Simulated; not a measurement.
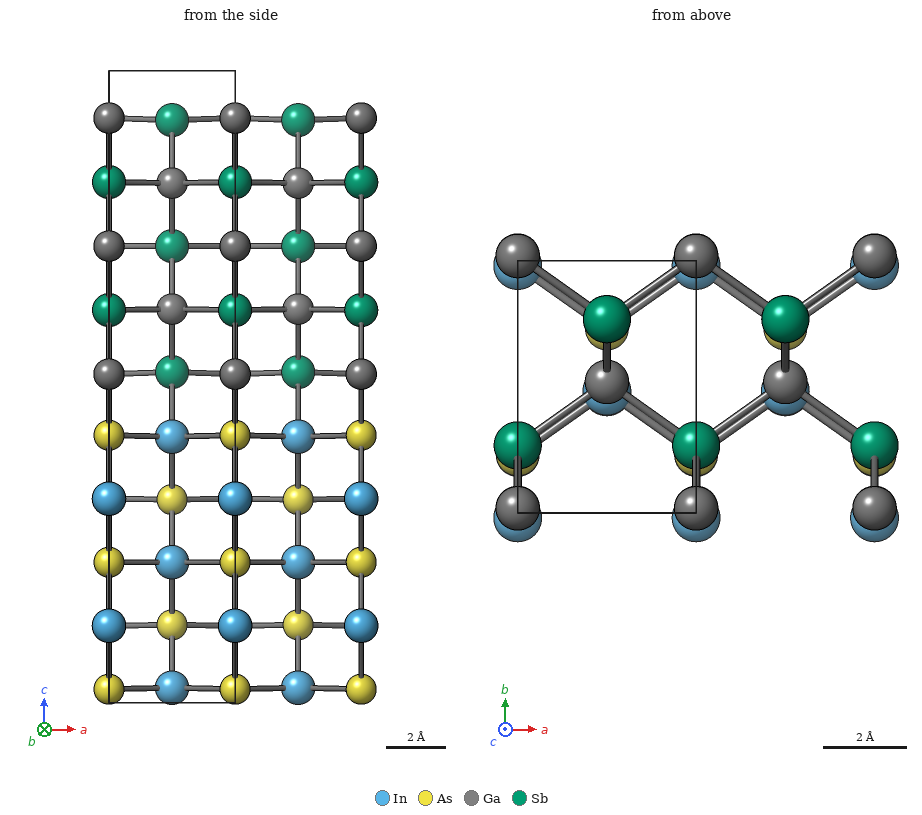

A ball-and-stick picture of a periodic stack of two materials, seen from the side and from above; the box is the simulation cell in a reduced setting, and 2×1 cells are drawn in the plane (a layer on the cell's face shows at both ends).

Q: Which crystals and which planes make up the interface?

A: InAs (1 1 0) (F-43m, 10 atoms) and GaSb (1 1 0) (F-43m, 10 atoms).

Q: Give the in-plane cell and the period of the stack.

A: The in-plane vectors are 4.30 and 6.09 Å long, those of InAs, to which GaSb is strained; the stack repeats after 21.6 Å.

The atoms and the stacking vector were relaxed with the program, DFT PBEsol, scalar-relativistic, plane waves, PAW, the in-plane cell held. The two parents, named as they started, are listed structures, not always the stable forms, and thin layers can change their stacking on relaxation.

Cost: the PBEsol cell relaxation behind this (20 atoms in its input) needed 61 min of wall time on 2 threads of Arm Neoverse V1, with a peak memory of 3.9 GiB. The host was shared with other jobs. The program was a development build.
